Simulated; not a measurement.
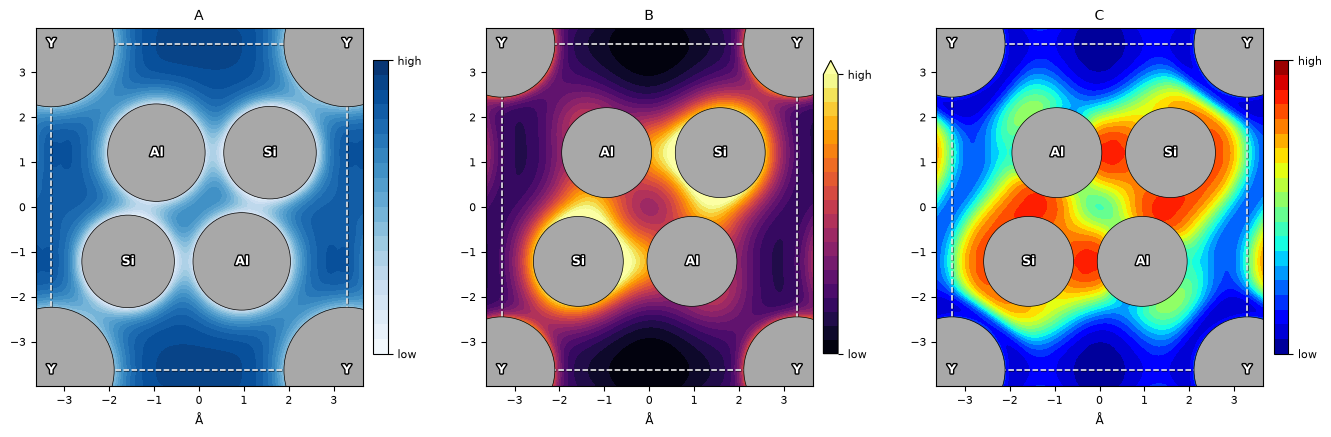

YAl$_{2}$Si$_{2}$: 3 fields on the (110) plane of the conventional cell, with unlabelled colour scales. Grey discs cover the atomic cores.

Space group P-3m1.

These are results of Kohn-Sham DFT of a periodic cell, PBE, built-in PAW, not measurements.

**Which field does each panel show? The fields are: electron localisation function, electrostatic potential energy of an electron and valence pseudo-density.**

Panel A: electrostatic potential energy of an electron (low next to the atoms, rising into the space between them). Panel B: valence pseudo-density. Panel C: electron localisation function. From the grid: Al–Si (2.50 Å): ρ at the midpoint is about 0.37 e/Å³; the ELF peaks at about 0.85 between the atoms. Y–Si (2.97 Å): ρ at the midpoint is about 0.2 e/Å³; the ELF peaks at about 0.75 in the valence shell of Si, 1.0 Å from its nucleus, and drops to about 0.15 between the two atoms.

The PBE single point behind this (5 atoms in its input) took 2.1 s (wall time) on 2 threads of Arm Neoverse V1, with a peak memory of 0.34 GiB. The host was shared, and the program was a development build.
